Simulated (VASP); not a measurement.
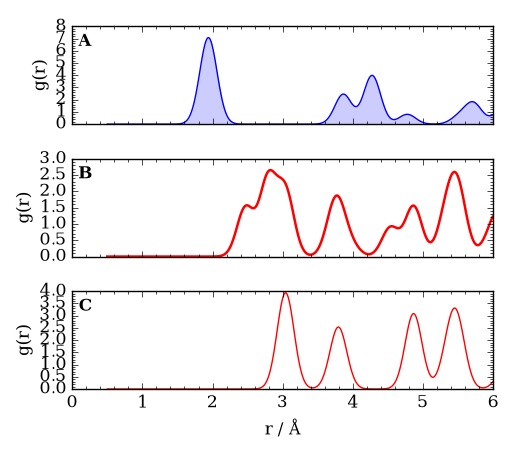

Calculated partial radial distribution functions of TiO2, each distance broadened by a Gaussian of σ = 0.12 Å. Basis of the simulation: the geometry relaxed with VASP 6.6.1, VASP Kohn-Sham DFT of a periodic cell, PBE with D3, VASP PAW PBE potentials, recommended.

```
CELL_PARAMETERS angstrom
3.79950 0.00000 0.00000
0.00000 3.79950 0.00000
0.00000 0.00000 9.56581
ATOMIC_POSITIONS crystal
Ti 0.00000 0.50000 0.25000
Ti 0.00000 0.00000 0.00000
O 0.50000 0.50000 0.29161
O 0.00000 0.50000 0.04161
O 0.00000 0.50000 0.45839
O 0.00000 0.00000 0.20839
Ti 0.50000 0.00000 0.75000
Ti 0.50000 0.50000 0.50000
O 0.00000 0.00000 0.79161
O 0.50000 0.00000 0.54161
O 0.50000 0.00000 0.95839
O 0.50000 0.50000 0.70839
```

> The panels are unlabelled. Name the pair for each.

panel A is Ti–O (first distance 1.94 Å); panel B is O–O (first distance 2.48 Å); panel C is Ti–Ti (first distance 3.05 Å).

> Give the first two coordination shells of each pair (distances closer than 0.12 Å counted as one shell; neighbours averaged over all atoms of the first element).

```json
{"pair": "Ti–O", "first shell (Å)": "1.94–1.99", "neighbours in it": "6 O per Ti", "second shell (Å)": "3.87", "neighbours in the second": "8"}
{"pair": "O–O", "first shell (Å)": "2.48", "neighbours in it": "2 O per O", "second shell (Å)": "2.80", "neighbours in the second": "4"}
{"pair": "Ti–Ti", "first shell (Å)": "3.05", "neighbours in it": "4 Ti per Ti", "second shell (Å)": "3.80", "neighbours in the second": "4"}
```

The PBE+D3 cell relaxation behind this (6 atoms in its input) took 26 min of wall time on one MPI rank of AMD EPYC 7R43 (Zen 3). Launch command: `mpirun -np 1 vasp_std > vasp.out`. The host was shared with other jobs, which can slow a run.
